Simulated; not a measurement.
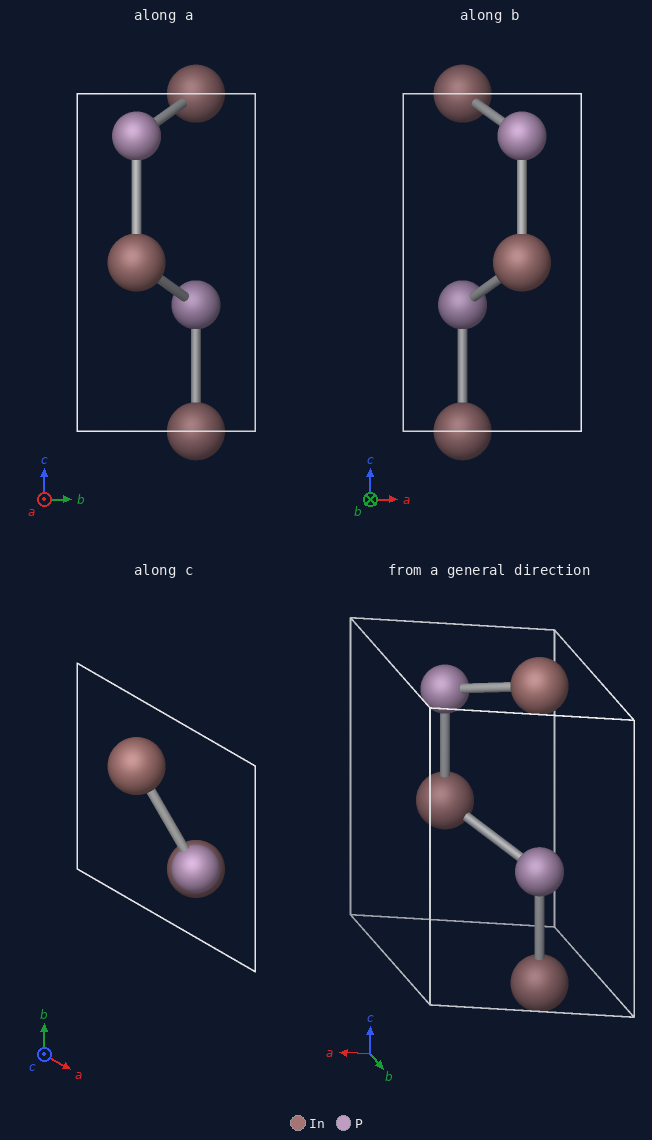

The image is a ball-and-stick drawing of a crystal, viewed along the a axis, along the b axis, along the c axis and from a general direction. Atoms at the boundary of the conventional unit cell (the box) are drawn once for each face, edge or corner they touch.

Cell parameters: a = 4.17 Å, b = 4.17 Å, c = 6.84 Å, α = 90.00°, β = 90.00°, γ = 120.00°.

**What ratio of elements does the structure have?**

InP. The cell holds 2 In, 2 P, counting shared atoms by their share.

**Which space group does it belong to?**

P6_3mc (No. 186), with In on 2b and P on 2b.

**Identify the structure type.**

Wurtzite.

**Describe the connectivity.**

The bonds build a three-dimensional framework.

It derives from a structure based on an entry of the Materials Project. Earlier steps of the study, as a rule a relaxation of our own, may have changed the cell and positions, so they can lie some per cent off the listed ones. A calculation with the program used it as input.
